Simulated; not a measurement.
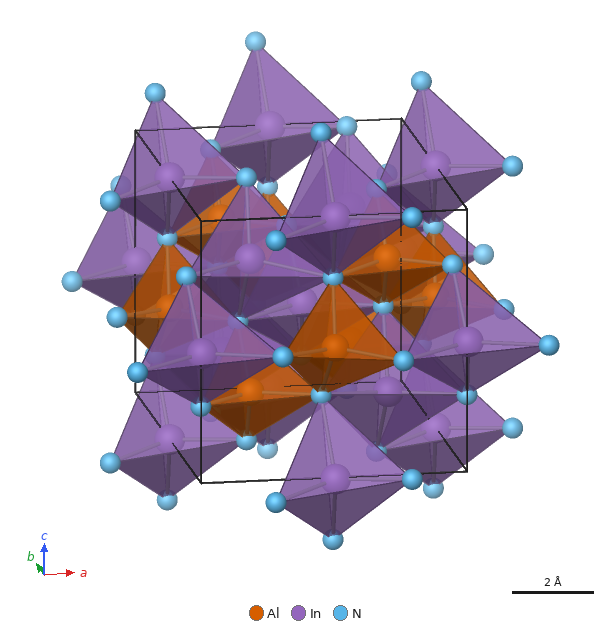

Structure drawing (polyhedral), viewed slightly off an axis. The lines enclose the conventional unit cell; boundary atoms appear with their images. Some neighbours outside the box are added.

The composition is Al3In4N8.

### What are the neighbours of Al?

Each Al has four N in a distorted tetrahedral arrangement at about 1.8 to 2.0 Å.

### Describe the coordination of In.

Four N in a distorted tetrahedral arrangement at about 2.1 to 2.3 Å.

### Does the bonding give isolated units, chains, sheets or a framework?

The bonds build a three-dimensional framework.

### Which coordination polyhedra are shown, and how do they join?

The polyhedra are AlN4 tetrahedra and InN4 tetrahedra; they share corners.

The initial geometry was a structure listed in the Materials Project. Later steps of the study changed the cell or its atoms. The atoms were relaxed in a fixed cell with DFT PBE, scalar-relativistic, plane waves, PAW.

The PBE relaxation behind this (15 atoms in its input) needed 3.8 min of wall time on 4 threads of Arm Neoverse V2, with a peak memory of 0.8 GiB. The host was shared, so the time is rough. The program was a development build.
